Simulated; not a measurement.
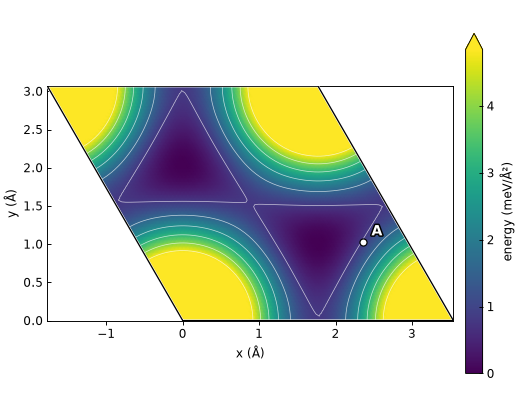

A bilayer of two PtS₂ sheets (1T type), the upper one turned by 180 degrees about the normal (6 atoms in the cell). The upper layer of a bilayer is slid over the lower one; relaxed at each slide: nothing; the origin of the map has S4 above S3; the distance between the facing planes is held at 3.24 Å. Places are given modulo a cell vector. The map is drawn in real space over the plane of the slide. The grid has 6 × 6 points; 7 points were computed and 29 follow by symmetry. Energies: meV/Å², counted from the lowest grid point. At a held distance the lowest stacking need not be the one that binds best once the distance relaxes. These are results of DFT PBE+D3(BJ), scalar-relativistic, plane waves, PAW, not measurements. Settings: cutoff 420 eV, k-mesh 9×9×1, gaussian smearing 0.05 eV, no spin polarisation.

Drawn: a smooth colour map with a few white contour lines, the outline of one cell of the plane, one colour for all values above the top of the scale, the point A. Between grid points the surface is interpolated.

Which way does the force act at A, and how strong is it?

A, at (5/6, 2/6) of the cell vectors, is not a stationary point. The computed force is 0.036 eV/Å in the plane, pointing up and left in the picture (components −0.030 and 0.019 eV/Å, for the cell of 10.86 Å², or 3.3 meV/Å² for each Å).

PAW datasets: the set soft_1.

Run time: the run behind this (6 atoms in its input) took 2.1 min of wall time on one thread of Intel Xeon Platinum 8488C (Sapphire Rapids). Command: `dft run input.yaml --threads 1 --pin off --max-ram 3072MiB --backend cpu --events-out ev --progress --plain --runs-dir out`. The host was shared, and the program was a development build.
